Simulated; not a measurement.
The structure in question:

```
Al O
1.0
     9.33675    0.00000    0.00000
     0.00000    3.13670    0.00000
     0.00000    0.00000    4.99580
Al O
4 6
Direct
  0.85001 0.00000 0.00000
  0.14999 0.00000 0.00000
  0.85001 0.50000 0.50000
  0.14999 0.50000 0.50000
  0.77768 0.00000 0.66667
  0.00000 0.00000 0.33333
  0.22232 0.00000 0.66667
  0.77768 0.50000 0.16667
  0.00000 0.50000 0.83333
  0.22232 0.50000 0.16667
```

> Summarise the structure in words.

This is Al₂O₃. The structure has Amm2 (No. 38) symmetry and a base-centred orthorhombic lattice. The cell has 10 atoms, namely 4 Al, 6 O. The numbers of neighbours within bonding distance are Al 6 and O 3 to 6 (mean 4.0).

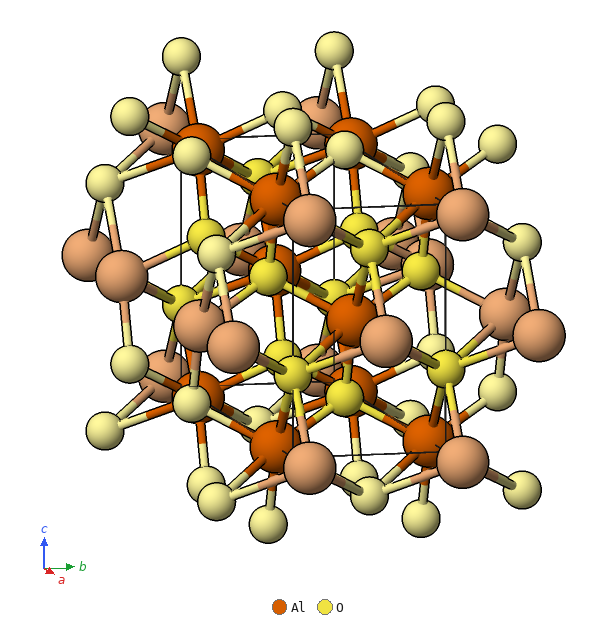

Crystal structure, ball-and-stick style, seen slightly off an axis. The box is the conventional unit cell; atoms on or close to its faces, edges and corners are drawn wherever they repeat. Bonded neighbours in the next cells are drawn too, in fainter colours. Colours: aluminium orange, oxygen yellow.

Provenance: a structure listed in the Materials Project. The cell was then strained or its atoms displaced on purpose. The program was used for an electronic-structure calculation on it.

At this level of theory the run's own cell isn't at rest (stretched, at -15 GPa and force components up to 1.1 eV/Å), so its distances can differ from those at equilibrium, the more so the softer the solid.

Run time: the r2SCAN single point behind this (5 atoms in its input) needed 16 s of wall time on one thread of Intel Xeon 6975P-C (Granite Rapids), with a peak memory of 0.67 GiB. Launch command: `dft run input.yaml --threads 1 --pin off --max-ram 2560MiB --backend cpu --events-out ev --progress --plain --runs-dir out`. The host was shared with other jobs. The program was a development build.
